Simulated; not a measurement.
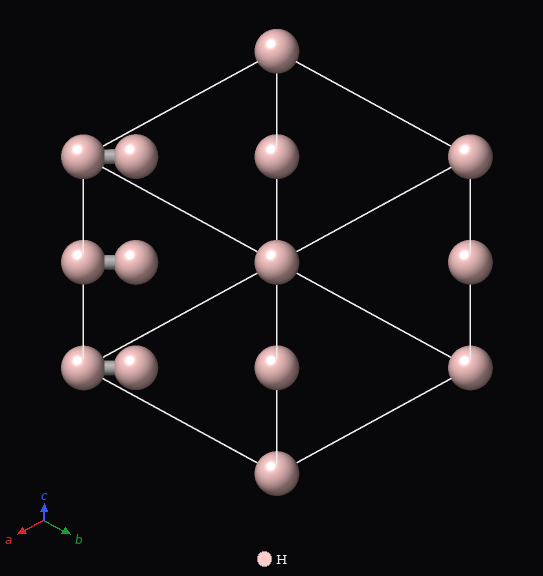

The crystal in a ball-and-stick representation, seen along [111]. Atoms at the boundary of the unit cell (the box) are drawn once for each face, edge or corner they touch.

Cell parameters: a = 3.03 Å, b = 3.03 Å, c = 6.63 Å, α = 90.00°, β = 90.00°, γ = 117.78°.

The composition is H.

### What is H bonded to?

One H at about 0.7 Å.

### What extended units do the bonds make?

The bonds build separate H2 groups.

Origin of the cell: a structure listed in the Materials Project. The cell was then strained or its atoms displaced on purpose. It was run through an electronic-structure code as a DFT input.

At this level of theory the cell isn't at rest (force components up to 2.6 eV/Å), so its distances can differ from those at equilibrium, the more so the softer the solid.

The LDA single point behind this (4 atoms in its input) needed 1.2 s of wall time on one thread (processor not recorded). The program was a development build.
